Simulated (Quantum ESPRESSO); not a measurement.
## Relaxation of cell and atoms of CuAu (part 1 of 3)

CuAu (P4/mmm, 2 atoms in the cell), computed with Kohn-Sham DFT of a periodic cell, PBEsol with D3(BJ), GBRV 1.5 PBEsol, no spin polarisation (Quantum ESPRESSO 7.5).

The structure derives from an entry of the Crystallography Open Database.

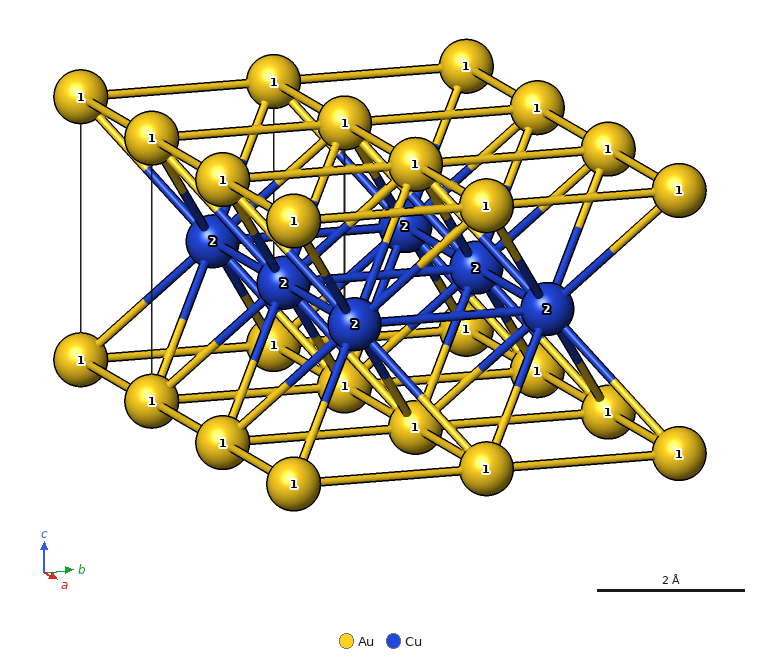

The input geometry (ball-and-stick view of the cell of the calculation, repeated 3 × 2 × 1, seen slightly off an axis; atoms are numbered from 1 in the order of the input). Near neighbours in the crystal (not all of them lie inside the picture): Au has 4 Au at 2.81 Å and 8 Cu at 2.71 Å; Cu has 8 Au at 2.71 Å and 4 Cu at 2.81 Å.

Results in brief:

| quantity | value |
| --- | --- |
| outcome | converged |
| space group (tolerance 0.01 Å) | P4/mmm (123) |
| electrons treated | 30 |
| free energy | −7052.4632 eV |
| Fermi energy | 16.701 eV |
| gap on the k-point mesh | none (metallic) |
| pressure | −0.10 GPa |
| final volume | 27.67 Å³ |
| largest force (length of the vector) at the end | under 0.001 eV/Å |
| final cell | a = 2.772 Å, b = 2.772 Å, c = 3.600 Å, α = 90.00°, β = 90.00°, γ = 90.00° |
| hardware | 2 threads of Intel Xeon @ 2.50GHz (Skylake/Cascade Lake), 32 GiB of memory available, shared host |
| wall time | 2.3 min (CPU time 4.5 min) |
| peak memory | 0.38 GiB |

Remarks:

Spin–orbit coupling is left out, which matters for Au.

The input:
```
&CONTROL
  calculation = 'vc-relax'
  prefix = 'pwscf'
  outdir = './tmp'
  pseudo_dir = './pseudo'
  tprnfor = .true.
  tstress = .true.
  disk_io = 'low'
  nstep = 40
  forc_conv_thr = 0.0004
  etot_conv_thr = 1d-05
/
&SYSTEM
  ibrav = 0
  celldm(1) = 8
  nat = 2
  ntyp = 2
  ecutwfc = 56
  ecutrho = 448
  nbnd = 22
  occupations = 'smearing'
  smearing = 'fd'
  degauss = 0.00367493
  vdw_corr = 'grimme-d3'
  dftd3_version = 4
/
&ELECTRONS
  conv_thr = 4d-10
  electron_maxstep = 120
  mixing_beta = 0.5
/
&IONS
  ion_dynamics = 'bfgs'
/
&CELL
  cell_dynamics = 'bfgs'
  press = 0
  press_conv_thr = 0.3
/
ATOMIC_SPECIES
Au   196.9666 au_pbesol_v1.uspp.F.UPF
Cu    63.5460 cu_pbesol_v1.2.uspp.F.UPF
CELL_PARAMETERS alat
  0.6639433344086   0.0000000000000   0.0000000000000
  0.0000000000000   0.6639433344086   0.0000000000000
  0.0000000000000   0.0000000000000   0.8704550961557
ATOMIC_POSITIONS crystal
Au     0.0000000000    0.0000000000    0.0000000000
Cu     0.5000000000    0.5000000000    0.5000000000
K_POINTS automatic
9 9 7 0 0 0
```

Launch command:
```bash
OMP_NUM_THREADS=1 mpirun -n 2 pw.x -nk 2 -in pw.in > pw.out
```

Log:
```
This program is part of the open-source Quantum ESPRESSO suite
     for quantum simulation of materials; please cite
         "P. Giannozzi et al., J. Phys.:Condens. Matter 21 395502 (2009);
         "P. Giannozzi et al., J. Phys.:Condens. Matter 29 465901 (2017);
         "P. Giannozzi et al., J. Chem. Phys. 152 154105 (2020);
          URL
     in publications or presentations arising from this work. More details at

     Message from routine setup:
     using ibrav=0 with symmetry is DISCOURAGED, use correct ibrav instead

     K-points division:     npool     =       2
     Subspace diagonalization in iterative solution of the eigenvalue problem:
     a serial algorithm will be used

     G-vector sticks info
     --------------------
     sticks:   dense  smooth     PW     G-vecs:    dense   smooth      PW
     Sum        1005     505    149                31523    11177    1887

     Using Slab Decomposition

     bravais-lattice index     =            0
     lattice parameter (alat)  =       8.0000  a.u.
     unit-cell volume          =     196.4619 (a.u.)^3
     number of atoms/cell      =            2
     number of atomic types    =            2
     number of electrons       =        30.00
     number of Kohn-Sham states=           22
     kinetic-energy cutoff     =      56.0000  Ry
     charge density cutoff     =     448.0000  Ry
     scf convergence threshold =      4.0E-10
     mixing beta               =       0.5000
     number of iterations used =            8  plain     mixing
     energy convergence thresh.=      1.0E-05
     force convergence thresh. =      4.0E-04
     press convergence thresh. =      3.0E-01
     Exchange-correlation= SLA  PW   PSX  PSC
                           (   1   4  10   8   0   0   0)
     nstep                     =           40

     celldm(1)=   8.000000  celldm(2)=   0.000000  celldm(3)=   0.000000
     celldm(4)=   0.000000  celldm(5)=   0.000000  celldm(6)=   0.000000

     crystal axes: (cart. coord. in units of alat)
               a(1) = (   0.663943   0.000000   0.000000 )
               a(2) = (   0.000000   0.663943   0.000000 )
               a(3) = (   0.000000   0.000000   0.870455 )

     reciprocal axes: (cart. coord. in units 2 pi/alat)
               b(1) = (  1.506153  0.000000  0.000000 )
               b(2) = (  0.000000  1.506153  0.000000 )
               b(3) = (  0.000000  0.000000  1.148824 )

     PseudoPot. # 1 for Au read from file:
     au_pbesol_v1.uspp.F.UPF
     Pseudo is Ultrasoft + core correction, Zval = 11.0
     Generated by new atomic code, or converted to UPF format
     Using radial grid of  985 points,  7 beta functions with:
                l(1) =   0
                l(2) =   0
                l(3) =   1
                l(4) =   1
                l(5) =   2
                l(6) =   2
                l(7) =   3
     Q(r) pseudized with  6 coefficients,  rinner =    1.900   1.900   1.900
                                                       1.900   1.900   1.900
                                                       1.900

     PseudoPot. # 2 for Cu read from file:
     cu_pbesol_v1.2.uspp.F.UPF
     Pseudo is Ultrasoft + core correction, Zval = 19.0
     Generated by new atomic code, or converted to UPF format
     Using radial grid of  867 points,  6 beta functions with:
                l(1) =   0
                l(2) =   0
                l(3) =   1
                l(4) =   1
                l(5) =   2
                l(6) =   2
     Q(r) pseudized with  8 coefficients,  rinner =    1.150   1.150   1.150
                                                       1.150   1.150

     atomic species   valence    mass     pseudopotential
     Au               11.00   196.96660     Au( 1.00)
     Cu               19.00    63.54600     Cu( 1.00)

     16 Sym. Ops., with inversion, found

   Cartesian axes

     site n.     atom                  positions (alat units)
         1        Au     tau(   1) = (   0.0000000   0.0000000   0.0000000  )
         2        Cu     tau(   2) = (   0.3319717   0.3319717   0.4352275  )

     --------------------------------------------
     DFT-D3 Dispersion Correction (3-body terms):
     --------------------------------------------
       Reference C6 values for interpolation:

         atom   Coordination number   C6
         Cu         0.000           674.36
         Cu         0.958           349.99
         Au         0.000           684.71
         Au         0.985           634.31

       Values used:

         atom   Coordination number  R0_AB[au]  C6      C8
         Au         8.903            3.077    634.31  61970.00
         Cu         7.054            3.119    349.99  28675.33

         Molecular C6 ( Ry / a.u.^6 ) =      1915.10

     number of k points=    60  Fermi-Dirac smearing, width (Ry)=  0.0037
                       cart. coord. in units 2pi/alat
        k(    1) = (   0.0000000   0.0000000   0.0000000), wk =   0.0035273
        k(    2) = (   0.0000000   0.0000000   0.1641178), wk =   0.0070547
        k(    3) = (   0.0000000   0.0000000   0.3282355), wk =   0.0070547
        k(    4) = (   0.0000000   0.0000000   0.4923533), wk =   0.0070547
        k(    5) = (   0.0000000   0.1673503   0.0000000), wk =   0.0141093
        k(    6) = (   0.0000000   0.1673503   0.1641178), wk =   0.0282187
        k(    7) = (   0.0000000   0.1673503   0.3282355), wk =   0.0282187
        k(    8) = (   0.0000000   0.1673503   0.4923533), wk =   0.0282187
        k(    9) = (   0.0000000   0.3347006   0.0000000), wk =   0.0141093
        k(   10) = (   0.0000000   0.3347006   0.1641178), wk =   0.0282187
        k(   11) = (   0.0000000   0.3347006   0.3282355), wk =   0.0282187
        k(   12) = (   0.0000000   0.3347006   0.4923533), wk =   0.0282187
        k(   13) = (   0.0000000   0.5020509   0.0000000), wk =   0.0141093
        k(   14) = (   0.0000000   0.5020509   0.1641178), wk =   0.0282187
        k(   15) = (   0.0000000   0.5020509   0.3282355), wk =   0.0282187
        k(   16) = (   0.0000000   0.5020509   0.4923533), wk =   0.0282187
        k(   17) = (   0.0000000   0.6694012   0.0000000), wk =   0.0141093
        k(   18) = (   0.0000000   0.6694012   0.1641178), wk =   0.0282187
        k(   19) = (   0.0000000   0.6694012   0.3282355), wk =   0.0282187
        k(   20) = (   0.0000000   0.6694012   0.4923533), wk =   0.0282187
        k(   21) = (   0.1673503   0.1673503   0.0000000), wk =   0.0141093
        k(   22) = (   0.1673503   0.1673503   0.1641178), wk =   0.0282187
        k(   23) = (   0.1673503   0.1673503   0.3282355), wk =   0.0282187
        k(   24) = (   0.1673503   0.1673503   0.4923533), wk =   0.0282187
        k(   25) = (   0.1673503   0.3347006   0.0000000), wk =   0.0282187
        k(   26) = (   0.1673503   0.3347006   0.1641178), wk =   0.0564374
        k(   27) = (   0.1673503   0.3347006   0.3282355), wk =   0.0564374
        k(   28) = (   0.1673503   0.3347006   0.4923533), wk =   0.0564374
        k(   29) = (   0.1673503   0.5020509   0.0000000), wk =   0.0282187
        k(   30) = (   0.1673503   0.5020509   0.1641178), wk =   0.0564374
        k(   31) = (   0.1673503   0.5020509   0.3282355), wk =   0.0564374
        k(   32) = (   0.1673503   0.5020509   0.4923533), wk =   0.0564374
        k(   33) = (   0.1673503   0.6694012   0.0000000), wk =   0.0282187
        k(   34) = (   0.1673503   0.6694012   0.1641178), wk =   0.0564374
        k(   35) = (   0.1673503   0.6694012   0.3282355), wk =   0.0564374
        k(   36) = (   0.1673503   0.6694012   0.4923533), wk =   0.0564374
        k(   37) = (   0.3347006   0.3347006   0.0000000), wk =   0.0141093
        k(   38) = (   0.3347006   0.3347006   0.1641178), wk =   0.0282187
        k(   39) = (   0.3347006   0.3347006   0.3282355), wk =   0.0282187
        k(   40) = (   0.3347006   0.3347006   0.4923533), wk =   0.0282187
        k(   41) = (   0.3347006   0.5020509   0.0000000), wk =   0.0282187
        k(   42) = (   0.3347006   0.5020509   0.1641178), wk =   0.0564374
        k(   43) = (   0.3347006   0.5020509   0.3282355), wk =   0.0564374
        k(   44) = (   0.3347006   0.5020509   0.4923533), wk =   0.0564374
        k(   45) = (   0.3347006   0.6694012   0.0000000), wk =   0.0282187
        k(   46) = (   0.3347006   0.6694012   0.1641178), wk =   0.0564374
        k(   47) = (   0.3347006   0.6694012   0.3282355), wk =   0.0564374
        k(   48) = (   0.3347006   0.6694012   0.4923533), wk =   0.0564374
        k(   49) = (   0.5020509   0.5020509   0.0000000), wk =   0.0141093
        k(   50) = (   0.5020509   0.5020509   0.1641178), wk =   0.0282187
        k(   51) = (   0.5020509   0.5020509   0.3282355), wk =   0.0282187
        k(   52) = (   0.5020509   0.5020509   0.4923533), wk =   0.0282187
        k(   53) = (   0.5020509   0.6694012   0.0000000), wk =   0.0282187
        k(   54) = (   0.5020509   0.6694012   0.1641178), wk =   0.0564374
        k(   55) = (   0.5020509   0.6694012   0.3282355), wk =   0.0564374
        k(   56) = (   0.5020509   0.6694012   0.4923533), wk =   0.0564374
        k(   57) = (   0.6694012   0.6694012   0.0000000), wk =   0.0141093
        k(   58) = (   0.6694012   0.6694012   0.1641178), wk =   0.0282187
        k(   59) = (   0.6694012   0.6694012   0.3282355), wk =   0.0282187
        k(   60) = (   0.6694012   0.6694012   0.4923533), wk =   0.0282187

     Dense  grid:    31523 G-vectors     FFT dimensions: (  36,  36,  48)

     Smooth grid:    11177 G-vectors     FFT dimensions: (  25,  25,  36)

     Check: negative core charge=   -0.000002

     Initial potential from superposition of free atoms

     starting charge      28.9999, renormalised to      30.0000
     Starting wfcs are   22 randomized atomic wfcs

     Self-consistent Calculation

     iteration #  1     ecut=    56.00 Ry     beta= 0.50
     Davidson diagonalization with overlap
     ethr =  1.00E-02,  avg # of iterations =  4.8

     total energy              =    -517.83807078 Ry
     estimated scf accuracy    <       1.29366910 Ry

     iteration #  2     ecut=    56.00 Ry     beta= 0.50
     Davidson diagonalization with overlap
     ethr =  4.31E-03,  avg # of iterations =  2.0

     total energy              =    -518.27152024 Ry
     estimated scf accuracy    <       0.41363858 Ry

     iteration #  3     ecut=    56.00 Ry     beta= 0.50
     Davidson diagonalization with overlap
     ethr =  1.38E-03,  avg # of iterations =  1.9

     total energy              =    -518.33316744 Ry
     estimated scf accuracy    <       0.05583138 Ry

     iteration #  4     ecut=    56.00 Ry     beta= 0.50
     Davidson diagonalization with overlap
     ethr =  1.86E-04,  avg # of iterations =  2.8

     total energy              =    -518.34201288 Ry
     estimated scf accuracy    <       0.00640415 Ry

     iteration #  5     ecut=    56.00 Ry     beta= 0.50
     Davidson diagonalization with overlap
     ethr =  2.13E-05,  avg # of iterations =  3.2

     total energy              =    -518.34330705 Ry
     estimated scf accuracy    <       0.00094848 Ry

     iteration #  6     ecut=    56.00 Ry     beta= 0.50
     Davidson diagonalization with overlap
     c_bands:  1 eigenvalues not converged
     ethr =  3.16E-06,  avg # of iterations =  5.1

     total energy              =    -518.34354181 Ry
     estimated scf accuracy    <       0.00006839 Ry

     iteration #  7     ecut=    56.00 Ry     beta= 0.50
     Davidson diagonalization with overlap
     ethr =  2.28E-07,  avg # of iterations =  2.5

     total energy              =    -518.34356471 Ry
     estimated scf accuracy    <       0.00000497 Ry

     iteration #  8     ecut=    56.00 Ry     beta= 0.50
     Davidson diagonalization with overlap
     ethr =  1.66E-08,  avg # of iterations =  3.4

     total energy              =    -518.34356649 Ry
     estimated scf accuracy    <       0.00000004 Ry

     iteration #  9     ecut=    56.00 Ry     beta= 0.50
     Davidson diagonalization with overlap
     ethr =  1.22E-10,  avg # of iterations =  5.3

     total energy              =    -518.34356657 Ry
     estimated scf accuracy    <       0.00000003 Ry

     iteration # 10     ecut=    56.00 Ry     beta= 0.50
     Davidson diagonalization with overlap
     ethr =  1.07E-10,  avg # of iterations =  2.0

     End of self-consistent calculation

          k = 0.0000 0.0000 0.0000 (  1401 PWs)   bands (ev):

   -96.3265 -53.8850 -53.8727 -53.8727   5.7360   8.9587   9.1131  11.5175
    11.5175  12.5784  12.7679  13.4608  13.9152  14.1397  14.1397  17.6011
    23.5719  25.5223  25.5223  32.3188  32.3826  33.0497

          k = 0.0000 0.0000 0.1641 (  1405 PWs)   bands (ev):

   -96.3265 -53.8851 -53.8727 -53.8727   5.9838   9.0030   9.1941  11.5658
    11.5658  12.6166  12.7003  13.3899  13.8711  13.9860  13.9860  16.2303
    25.3303  26.0045  26.0045  31.3496  32.2625  34.2626

          k = 0.0000 0.0000 0.3282 (  1381 PWs)   bands (ev):

   -96.3265 -53.8854 -53.8727 -53.8727   6.6623   9.1086   9.3918  11.6955
    11.6955  12.5428  12.7140  13.1350  13.6340  13.6340  13.7605  14.0864
    27.3354  27.3354  28.6317  30.4793  32.0423  33.8974

          k = 0.0000 0.0000 0.4924 (  1360 PWs)   bands (ev):

   -96.3265 -53.8856 -53.8727 -53.8727   7.4432   9.2003   9.5803  11.8346
    11.8346  12.1163  12.4095  12.8099  13.2865  13.3291  13.3291  13.6539
    29.2564  29.2564  30.0360  30.6806  31.6105  31.6105

          k = 0.0000 0.1674 0.0000 (  1391 PWs)   bands (ev):

   -96.3263 -53.8849 -53.8748 -53.8725   6.0214   9.0907   9.2879  11.3416
    11.5841  12.4532  12.8113  13.4511  13.7382  13.7980  14.0798  18.3946
    23.0169  24.4124  26.0116  31.9488  33.1141  34.4382

          k = 0.0000 0.1674 0.1641 (  1400 PWs)   bands (ev):

   -96.3263 -53.8850 -53.8748 -53.8725   6.2647   9.1348   9.3665  11.3587
    11.6086  12.4904  12.7644  13.3829  13.5586  13.6752  14.0536  16.9881
    23.8930  25.7688  26.4642  31.1554  33.2897  33.9213

          k = 0.0000 0.1674 0.3282 (  1390 PWs)   bands (ev):

   -96.3263 -53.8852 -53.8748 -53.8725   6.9320   9.2402   9.5375  11.4014
    11.6868  12.5321  12.6675  12.9713  13.3155  13.4903  13.9311  14.9233
    25.1747  27.7310  28.8290  29.9664  32.0281  33.8230

          k = 0.0000 0.1674 0.4924 (  1381 PWs)   bands (ev):

   -96.3263 -53.8854 -53.8749 -53.8726   7.7118   9.3509   9.5829  11.5453
    11.7904  12.1286  12.4721  12.6090  13.3040  13.4918  13.6955  13.7429
    26.7275  28.3906  29.6059  30.5733  31.8709  32.6409

          k = 0.0000 0.3347 0.0000 (  1403 PWs)   bands (ev):

   -96.3260 -53.8845 -53.8803 -53.8721   6.8110   9.3557   9.8645  10.8854
    11.7708  12.1262  12.8561  13.1502  13.5007  13.5540  13.9102  20.1197
    20.5622  24.0760  27.3463  30.6560  32.2304  34.1000

          k = 0.0000 0.3347 0.1641 (  1392 PWs)   bands (ev):

   -96.3260 -53.8846 -53.8803 -53.8721   7.0283   9.3825   9.9569  10.8633
    11.7001  12.1771  12.8394  13.0322  13.4465  13.4536  14.0027  18.4302
    20.9879  26.0830  27.7223  29.2793  32.5672  33.8854

          k = 0.0000 0.3347 0.3282 (  1397 PWs)   bands (ev):

   -96.3260 -53.8847 -53.8802 -53.8721   7.6093   9.4094  10.1340  10.9108
    11.6381  12.1168  12.7228  12.8355  13.3735  13.4571  14.0366  16.0783
    22.0641  27.2464  28.8008  29.3910  31.9956  33.8800

          k = 0.0000 0.3347 0.4924 (  1391 PWs)   bands (ev):

   -96.3260 -53.8849 -53.8802 -53.8721   8.2733   9.3175  10.1103  11.4068
    11.6750  11.9297  12.2493  12.7959  13.5235  13.6713  13.9106  14.3336
    23.5560  25.3054  30.4283  30.9046  32.6759  33.5032

          k = 0.0000 0.5021 0.0000 (  1400 PWs)   bands (ev):

   -96.3256 -53.8864 -53.8840 -53.8717   7.8787   9.7122  10.3815  10.6005
    11.7527  12.0315  12.7614  12.7664  13.3383  13.6684  13.7848  17.9540
    22.2209  24.2657  28.8433  29.2744  29.9584  32.8409

          k = 0.0000 0.5021 0.1641 (  1392 PWs)   bands (ev):

   -96.3256 -53.8864 -53.8841 -53.8717   8.0129   9.6216  10.3498  10.8817
    11.6220  12.0087  12.7230  12.8186  13.3423  13.7325  13.8328  18.1791
    20.1035  26.2761  27.2809  29.5407  31.5725  33.3108

          k = 0.0000 0.5021 0.3282 (  1385 PWs)   bands (ev):
```
